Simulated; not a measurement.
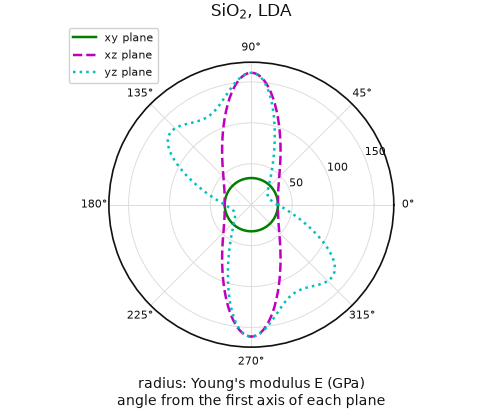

Method: elastic stress-strain coefficients at zero temperature from small strains of the given cell, Voigt order xx yy zz yz xz xy, Cartesian axes of the cell vectors; plane waves with PAW datasets, Γ-centred k mesh. Level: LDA, no spin polarisation.

wave cutoff 420 eV; k mesh 6×6×6; occupations fixed; ions relaxed; strain amplitude 0.002.

The given structure:
```
CELL_PARAMETERS angstrom
3.96199 2.28745 2.60652
-3.96199 2.28745 2.60652
0.00000 -4.57491 2.60652
ATOMIC_POSITIONS crystal
Si 0.71536 0.28464 0.50000
Si 0.50000 0.71536 0.28464
Si 0.28464 0.50000 0.71536
O 0.30902 0.69098 0.50000
O 0.50000 0.30902 0.69098
O 0.69098 0.50000 0.30902
O 0.00000 0.33348 0.66652
O 0.66652 0.00000 0.33348
O 0.33348 0.66652 0.00000
```

Caption: Young's modulus as a function of direction in the xy, xz and yz planes for SiO₂, space group R32 (No. 155).

Over all directions E runs from 23 to 161 GPa, a ratio of 7.1, a strong anisotropy. E is 33 GPa along x, 33 GPa along y and 161 GPa along z, and 78 GPa along the body diagonal x + y + z. The Hill averages are K = 65 GPa and G = 26 GPa, Poisson's ratio 0.33; K/G = 2.53.

Input of the run:
```
crystal:
  lattice:
    - [3.9619877095, 2.2874546706, 2.6065188593]
    - [-3.9619877095, 2.2874546706, 2.6065188593]
    - [0.0, -4.5749093412, 2.6065188593]
  atoms:
    - { symbol: Si, position: [0.7153624008, 0.2846375992, 0.5] }
    - { symbol: Si, position: [0.5, 0.7153624008, 0.2846375992] }
    - { symbol: Si, position: [0.2846375992, 0.5, 0.7153624008] }
    - { symbol: O, position: [0.3090247473, 0.6909752527, 0.5] }
    - { symbol: O, position: [0.5, 0.3090247473, 0.6909752527] }
    - { symbol: O, position: [0.6909752527, 0.5, 0.3090247473] }
    - { symbol: O, position: [0.0, 0.3334793844, 0.6665206156] }
    - { symbol: O, position: [0.6665206156, 0.0, 0.3334793844] }
    - { symbol: O, position: [0.3334793844, 0.6665206156, 0.0] }
basis:
  ecutwfc: 420
kpoints:
  mp_grid: { grid: [6, 6, 6] }
hamiltonian:
  xc: lda
scf:
  occupations: { method: fixed }
output:
  forces: true
  stress: true
  eigenvalues: true
  polarization: {}
elastic:
  mode: relaxed_ion
  stencil: two_point
```

Command:
```bash
dft run input.yaml --threads 4 --pin off --max-ram 12288MiB --backend cpu --events-out ev --progress --plain --runs-dir out
```

The LDA elastic-constant run behind this (9 atoms in its input) needed 2 min of wall time on 4 threads of Intel Xeon 6975P-C (Granite Rapids), with a peak memory of 0.74 GiB. The host was shared, so the time is rough. The program was a development build.
